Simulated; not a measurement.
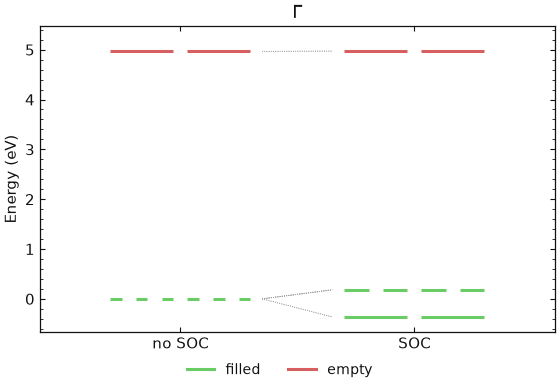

Levels at Γ, each bar one state with spin counted. Zero is the valence top without spin-orbit coupling, and the two sets are aligned on the mean of the six top valence states at Γ.

System: rocksalt LiBr, space group Fm-3m, 2 atoms in the primitive cell; cubic a = 5.489 Å. Run without spin-orbit coupling: PBE, all-electron LAPW, 8×8×8 k mesh, Fermi-Dirac smearing of 0.03 eV. Run with it: PBE, all-electron LAPW, 8×8×8 k mesh, Fermi-Dirac smearing of 0.03 eV. Neither carries moments.

How does spin-orbit coupling split the valence top at Γ?

Answer. The threefold valence top at Γ (six states with spin) splits into a fourfold level on top and a twofold one 0.54 eV below it, the split-off level.

What happens to the direct gaps?

Answer. The vertical gap goes from 4.97 to 4.79 eV at Γ. A third of the splitting is 0.18 eV, which accounts for the change at Γ: the fourfold level rises by about that much.

And the smallest gap over all k points computed?

Answer. It narrows from 4.97 eV (valence top at Γ, conduction bottom at Γ) to 4.79 eV.

LDA, GGA and most meta-GGA functionals understate gaps.

Cost: of two timed runs behind this (inputs of 2 atoms), the shorter took 6.5 s of wall time and the longer 37 s, on one thread of Arm Neoverse V1 (where recorded). Launch command: `dft run input.yaml --threads 1 --pin off --max-ram 2048MiB --backend cpu --events-out ev --progress --plain --runs-dir out`. Some hosts were shared, so the times are rough. The program was a development build.
